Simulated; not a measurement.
## MgSe: 5 runs along one coordinate

System: MgSe (4 atoms in the cell).
Method: Kohn-Sham DFT of a periodic cell, LDA, built-in PAW, no spin polarisation.

The 5 runs differ only in the geometry, by an even scaling of the cell at fixed fractional positions. The structure derives from a Materials Project entry.

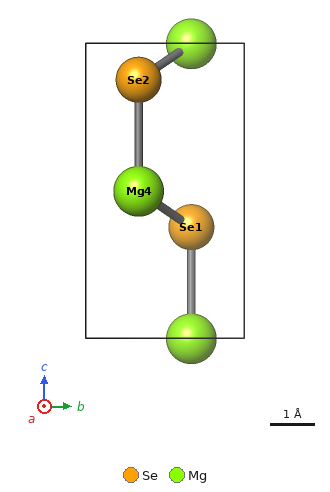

Figure 1. The structure of run 3 (ball-and-stick view of the cell of the calculation, along the a axis; atoms are numbered from 1 in the order of the input).

## Input of run 3
```yaml
crystal:
  lattice:
    - [4.2214672133, 0.0, 0.0]
    - [-2.1107336067, 3.655897848, 0.0]
    - [0.0, 0.0, 6.81671783]
  atoms:
    - { symbol: Se, position: [0.3333333333, 0.6666666667, 0.37668776] }
    - { symbol: Se, position: [0.6666666667, 0.3333333333, 0.87668776] }
    - { symbol: Mg, position: [0.3333333333, 0.6666666667, 0.99831224] }
    - { symbol: Mg, position: [0.6666666667, 0.3333333333, 0.49831224] }
hamiltonian:
  xc: lda
  pseudopotentials: { kind: paw }
kpoints:
  mp_grid: { grid: [7, 7, 4] }
scf:
  occupations: { method: fermi_dirac, width: 0.05 }
output:
  forces: true
  stress: true
  eigenvalues: true
```

Command:
```bash
dft run input.yaml --threads 2 --pin off --max-ram 5632MiB --backend cpu --events-out ev --progress --plain --runs-dir out
```

Lattice vectors (Å) and fractional positions of run 3:
```
   4.221467    0.000000    0.000000
  -2.110734    3.655898    0.000000
   0.000000    0.000000    6.816718
Se  0.333333  0.666667  0.376688
Se  0.666667  0.333333  0.876688
Mg  0.333333  0.666667  0.998312
Mg  0.666667  0.333333  0.498312
```

Run 4 differs from it as follows:
```diff
-    - [4.2214672133, 0.0, 0.0]
-    - [-2.1107336067, 3.655897848, 0.0]
-    - [0.0, 0.0, 6.81671783]
+    - [4.2770192051, 0.0, 0.0]
+    - [-2.1385096026, 3.7040072841, 0.0]
+    - [0.0, 0.0, 6.9064217727]
```

## Results, with one run withheld

| run | volume per atom (Å³) | free energy per atom, from the lowest run given (meV) | pressure (GPa) | gap on the mesh (eV) |
| --- | --- | --- | --- | --- |
| 1 | 25.249 | 0.00 | 0.11 | 2.57 |
| 2 | 25.775 | 1.33 | −0.90 | 2.48 |
| 3 | 26.301 | 5.81 | −1.81 | 2.39 |
| 4 | 27.353 | ? | ? | ? |
| 5 | 27.879 | 35.18 | −4.03 | 2.15 |

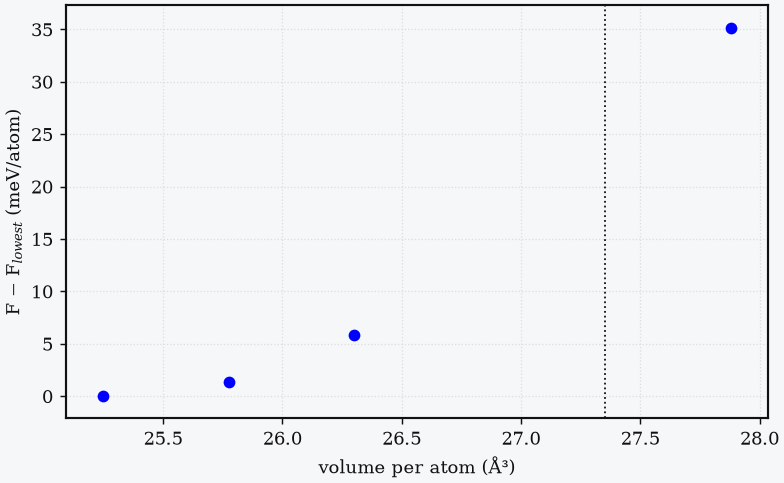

Figure 2. Free energy per atom of the runs given; the dotted line marks run 4.

What should run 4 give?

A quadratic polynomial in V^(−2/3) (the Birch–Murnaghan form), fitted to the 4 runs given, misses them by under 0.01 meV per atom. With x = V^(−2/3) − 0.11316 Å⁻², it reads F = 5.464 − 3825.1 x + 6.6718e+05 x² (meV per atom). At run 4 it gives 23.00 meV per atom, and the run itself gives 23.01. The slope of the fit gives a pressure −dF/dV of −3.37 GPa there, and the run prints −3.37 GPa. The fit has its minimum at 25.303 Å³ per atom, where V d²F/dV² gives 50.6 GPa. Cell shape and fractional positions are held, so this is the stiffness under even scaling; the relaxed bulk modulus wasn't computed. The gap on the mesh goes, without turning, from 2.57 eV in run 1 to 2.15 eV in run 5; run 4 has 2.23 eV. These are gaps of this functional on this mesh, which can miss the band edges; they aren't the measured gap.

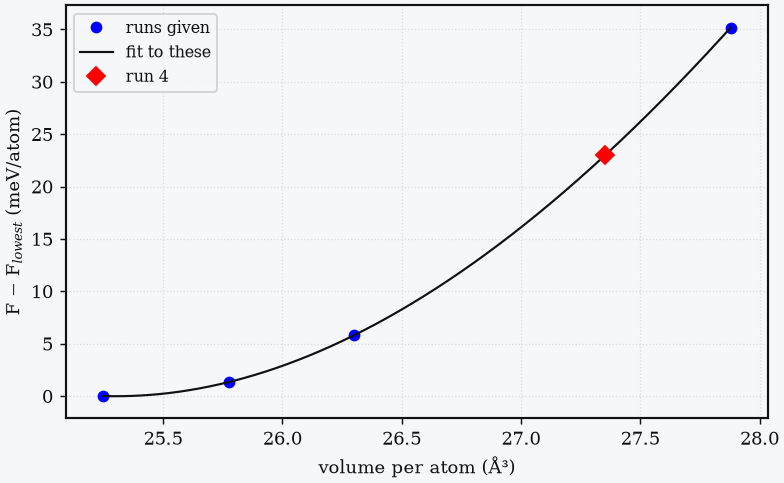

Figure 3. The fit and the withheld run.

## Output, shortened to warnings, some set-up lines, iterations and results (run 4)
```
Basis set: ecut = 420 eV, 2141 PW (Γ)
Symmetry: 12 space group operations
k-points: 24 of 196 (time reversal used)
Initial density: superposition of atomic densities (neutral atoms: chi_scale 0, normalization atom), corrected by the library's trained network
[...]
SCF iter   1: F=—  HF=-14574.612016 eV  |F-HF|=—  |Δ(HF+E_count)|=         —  Δρ=5.18e-3  dr2=1.30e-2  ethr=1.77e-3  ⟨swp⟩=6.3  Hψ=3483  notcnv=0
SCF iter   2: F=—  HF=-14574.604070 eV  |F-HF|=—  |Δ(HF+E_count)|=   7.95e-3  Δρ=2.39e-3  dr2=3.70e-3  ethr=2.50e-5  ⟨swp⟩=2.0  Hψ=1673  notcnv=0  defer=26
SCF iter   3: F=—  HF=-14574.603177 eV  |F-HF|=—  |Δ(HF+E_count)|=   8.93e-4  Δρ=6.26e-4  dr2=4.04e-4  ethr=7.11e-6  ⟨swp⟩=2.0  Hψ=871  notcnv=0  defer=13
SCF iter   4: F=—  HF=-14574.603159 eV  |F-HF|=—  |Δ(HF+E_count)|=   1.83e-5  Δρ=9.82e-5  dr2=1.17e-5  ethr=7.76e-7  ⟨swp⟩=2.0  Hψ=889  notcnv=0  defer=13
SCF iter   5: F=—  HF=-14574.603149 eV  |F-HF|=—  |Δ(HF+E_count)|=   9.26e-6  Δρ=4.45e-5  dr2=1.76e-6  ethr=2.25e-8  ⟨swp⟩=2.0  Hψ=1303  notcnv=0  defer=13
SCF iter   6: F=-14574.603151 eV  HF=-14574.603151 eV  |F-HF|=3.54e-8  |Δ(HF+E_count)|=   1.77e-6  Δρ=5.60e-6  dr2=7.53e-8  ethr=1.92e-10  ⟨swp⟩=5.2  Hψ=3204  notcnv=0
SCF 1 converged in 6 iterations: F = -14574.603151 eV  dr2 = 7.53e-8
SCF converged after 6 iterations
Free energy (F): -14574.603151 eV
Harris-Foulkes:  -14574.603151 eV  (|F-HF|=3.54e-8)
Internal energy: -14574.603151 eV  (E = F + TS)
E sigma→0 (E₀):  -14574.603151 eV
Fermi energy:    4.758108 eV
--- Per-component energies (eV) ---
  E_band       = -1580.583833
  E_kinetic    = 391.356725
  E_local      = -8947.898174  (includes V_loc(G=0)·N_el)
  E_nonlocal   = -987.412778
  E_hartree    = 3932.697331
  E_xc         = -265.239257
  E_vxc        = -272.494281  (∫ρ·V_xc dr)
  E_paw        = -4196.020771  (= ΣΔE_a)
  E_vpaw       = 370.454286  (= ΣTr[D̂ρ^β])
  E_aug_tail   = -0.001195  (compensation charges beyond the density's cutoff)
  E_ewald      = -4506.820717
  E_core_change = 4.735683  (= ΣΔE_core)
  E_smearing   = -0.000000  (= −TS)
  E_closure    = 0.000000  (closes the sum)
  Σ components = -14574.603151   (vs F -14574.603151, Δ=0.00e0)
--- Forces (eV/Å), atoms counted from 1 ---
  atom   1  Se    -0.00000000     0.00000000     0.00415206
  atom   2  Se     0.00000000    -0.00000000     0.00415206
  atom   3  Mg    -0.00000000     0.00000000    -0.00416168
  atom   4  Mg     0.00000000    -0.00000000    -0.00416168
  max |Σ_I F_I| component: 1.92e-5 eV/Å
--- Stress (GPa, compression-positive) ---
       -3.375171      -0.000000      -0.000000
        0.000000      -3.375171      -0.000000
       -0.000000      -0.000000      -3.361763
  P = ⅓ Tr σ = -3.3707 GPa (-33.707 kbar)
```
